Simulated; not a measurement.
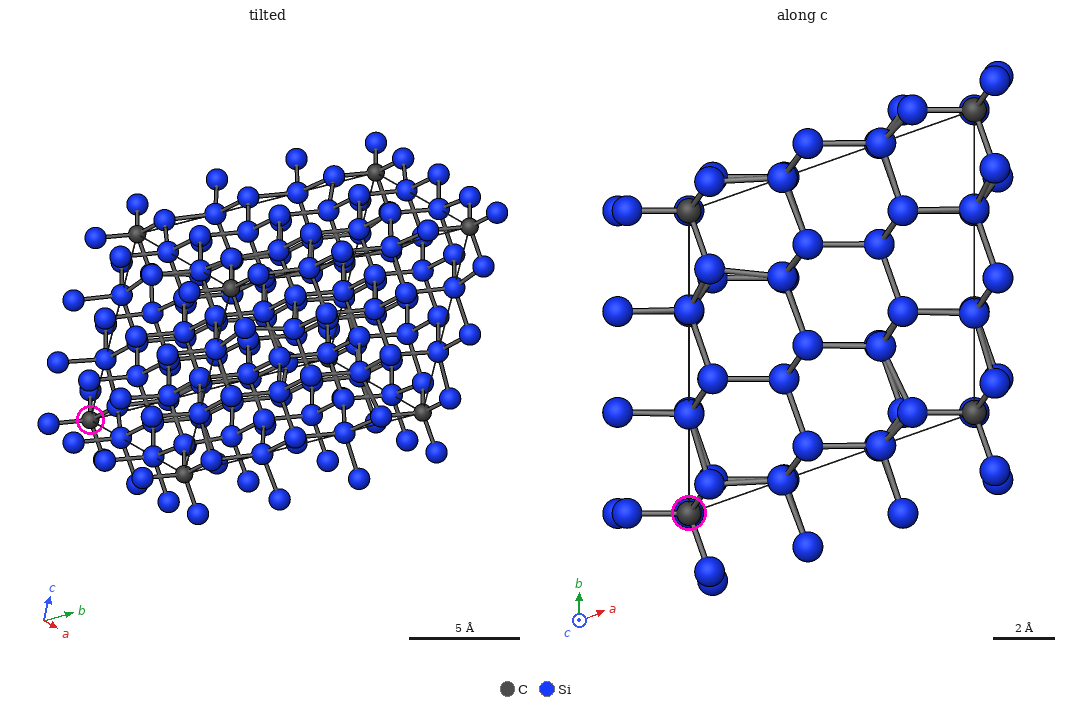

An orthographic ball-and-stick view of the structure, slightly off an axis and along the c axis. The edges of the simulation cell are marked. Atoms of adjacent cells appear where they bond to atoms in the box.

Pairs joined by sticks: C–Si up to 2.17 Å, Si–Si up to 2.58 Å (cut-off distances).

The composition is Si$_{53}$C.

### What is the topology of the bonding, in broad terms?

The bonds build a three-dimensional framework.

### Which atom does the ring mark, and what are its neighbours?

It is the only carbon atom in the cell, bonded to four Si in a tetrahedral arrangement at about 2.0 Å.

### State the coordination numbers.

From the bonds in the picture, the coordination numbers come out as Si 4.

Its origin is a measured structure from the Crystallography Open Database, repeated into a supercell with a point defect put in. The atoms were relaxed in a fixed cell with DFT, PBE, plane-wave PAW, scalar-relativistic, frozen cores.

Timing: the run behind this (54 atoms in its input) took 77 s (wall time) on 4 threads of Intel Xeon Platinum 8488C (Sapphire Rapids), with a peak memory of 3.6 GiB. The host was shared with other jobs. The program was a development build.
